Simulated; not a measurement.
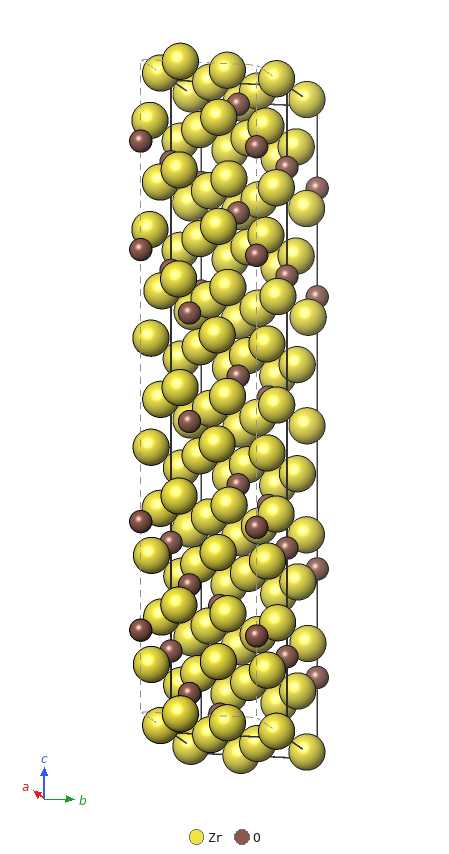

Spheres-only drawing of the structure, looking from a general direction. The conventional unit cell (solid box) is repeated to 2×1×1 cells.

Characterise what is shown.

The stoichiometry is Zr3O. It is rhombohedral (trigonal R), space group R32 (No. 155). The cell comprises 12 formula units: 36 Zr, 12 O.

The initial geometry was a structure listed in the Materials Project. Earlier steps of the study may have refined or changed the cell and positions. It was run through an electronic-structure code as a DFT input.

The r2SCAN single point behind this (16 atoms in its input) needed 77 s of wall time on 4 threads of AMD EPYC 7R43 (Zen 3), with a peak memory of 2 GiB. The host was shared, and the program was a development build.
